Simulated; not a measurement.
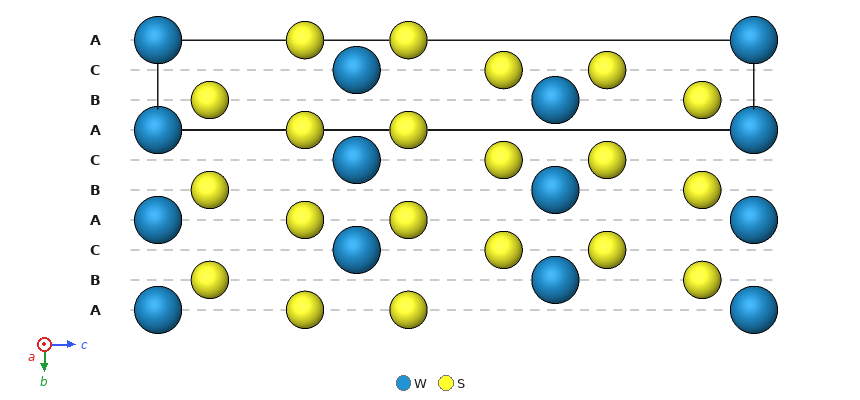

The picture looks along a close-packed row of the hexagonal mesh; c points to the right. The dashed lines mark the three columns A (0, 0), B (1/3, 2/3) and C (2/3, 1/3). The sequence starts with the first layer at or above the cell's origin.

The compound is WS₂, taken as the geometry relaxed with DFT PBE+D3(BJ), scalar-relativistic, plane waves, PAW.

Question: List the layers of one repeat.

Answer: W(A) – S(B) – S(A) – W(C) – S(A) – S(C) – W(B) – S(C) – S(B) (nine layers in 18.12 Å).

Question: How are the S layers alone stacked?

Answer: S layers alone: BAACCB, a sequence in which some neighbouring layers lie directly above each other.

Question: Which positions between or in the S layers do the other atoms fill?

Answer: W: three trigonal-prismatic sites, counted in one hexagonal cell. Three of the six gaps between S layers are empty, 2.89 Å wide.

Question: What short polytype symbol fits?

Answer: Polytype symbol 3R, the symbol of a layered MX2 polytype (number of slabs in the repeat and lattice).

A run of the PBE+D3(BJ) cell relaxation behind this (3 atoms in its input) needed 29 s of wall time on one thread of AMD EPYC 9R45 (Zen 5). Command: `dft run input.yaml --threads 1 --pin off --max-ram 2560MiB --backend cpu --events-out ev --progress --plain --runs-dir out`. The host was shared with other jobs. The program was a development build.
